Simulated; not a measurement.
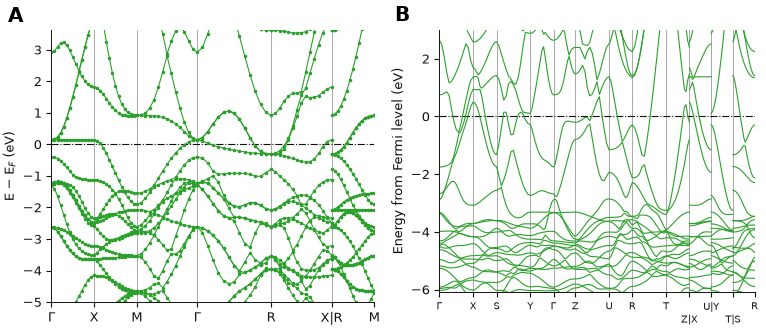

Two computed band structures (energies from the Fermi level, put mid-gap where there is a gap).

**Match each plot to its system.**
1. Ag₃Sb, space group Pmm2, 4 atoms in the cell; PBEsol, the program
2. SnPt₃, space group Pm-3m, 4 atoms in the cell; PBEsol, the program

A is 2 (SnPt₃: metal, path Γ–X–M–Γ–R–X|R–M); B is 1 (Ag₃Sb: metal, path Γ–X–S–Y–Γ–Z–U–R–T–Z|X–U|Y–T|S–R).

Run times: of two timed runs behind this (PBEsol single point), the shorter took 99 s of wall time and the longer 9.2 min, on one thread of Arm Neoverse N1 or Intel Xeon at 2.5 GHz (Skylake/Cascade Lake). Shared hosts; development build.
